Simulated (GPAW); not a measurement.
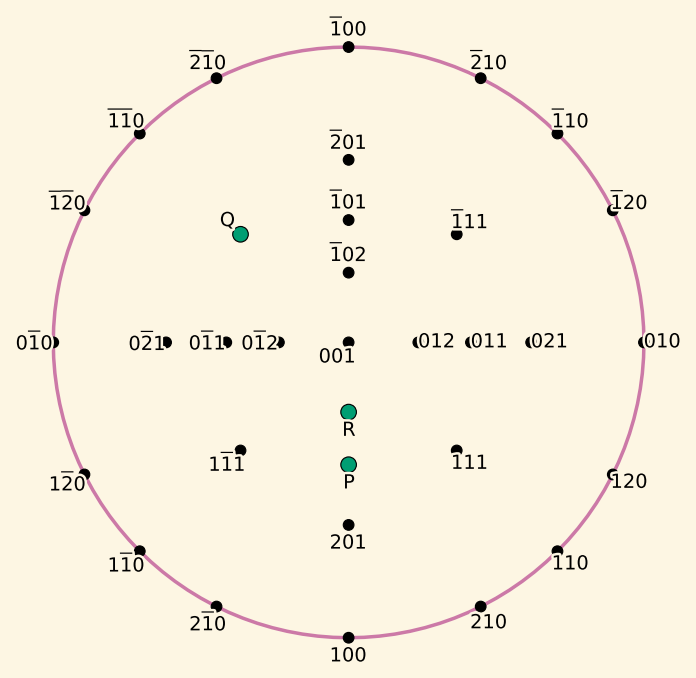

For ScGa₃, an entry of the Crystallography Open Database, as set up for an electronic-structure calculation: stereographic projection of plane normals (upper hemisphere) centred on (0 0 1). Symmetry computed with spglib at a tolerance of 0.002 Å; standard conventional cell.

a = 4.095 Å, b = 4.095 Å, c = 4.095 Å, α = 90.00°, β = 90.00°, γ = 90.00°.

Question: Index the poles marked P, Q, R.

Answer: P is (1 0 1), 45.0° from the centre; Q is (−1 −1 1), 54.7° from the centre; R is (1 0 2), 26.6° from the centre.

Question: Which zone does the coloured great circle trace?

Answer: The zone [0 0 1]: its poles satisfy l = 0.

Question: What is the angle between the normals of (0 2 1) and (−1 2 0), and what are their d_hkl = 1/|g|?

Answer: 36.9°; d = 1.831 Å and 1.831 Å.

Run time: the PBE single point behind this (4 atoms in its input) needed 16 s of wall time on one thread of Arm Neoverse V2. The host was shared with other jobs, which can slow a run.
